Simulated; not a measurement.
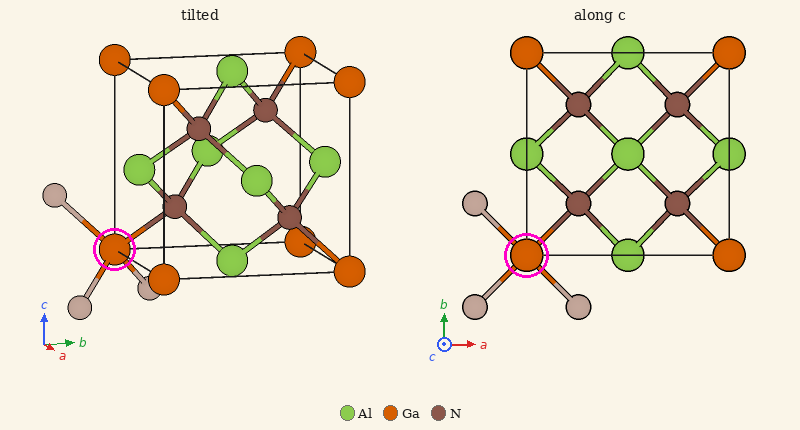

Crystal structure, ball-and-stick style, seen slightly off an axis and along the c axis. Thin lines show the conventional unit cell, with boundary atoms drawn in all their periodic places. The neighbours of the ringed atom that lie outside the box are added in fainter colours.

Count the atoms and give the formula.

Al3GaN4. The cell holds 3 Al, 1 Ga, 4 N, counting shared atoms by their share.

Describe the circled atom and its bonds.

It is the only gallium atom in the cell, bonded to four N in a tetrahedral arrangement.

What lattice type does the structure have?

Primitive cubic.

What is the Hermann-Mauguin symbol of the space group?

P-43m (No. 215), with Al on 3c, Ga on 1a and N on 4e.

How far does the bonding extend?

The bonds build a three-dimensional framework.

Starting structure: a structure listed in the Materials Project. Later steps of the study changed the cell or its atoms. A calculation with the program used it as input.

At this level of theory the run's own cell isn't at rest (compressed, at 23 GPa), so its distances can differ from those at equilibrium, the more so the softer the solid.

Time and hardware: the run behind this (8 atoms in its input, 2 SCF iterations) took 12 s on 2 threads of Intel Xeon Platinum 8488C (Sapphire Rapids), with a peak memory of 0.51 GiB. The host was shared with other jobs. The program was a development build.
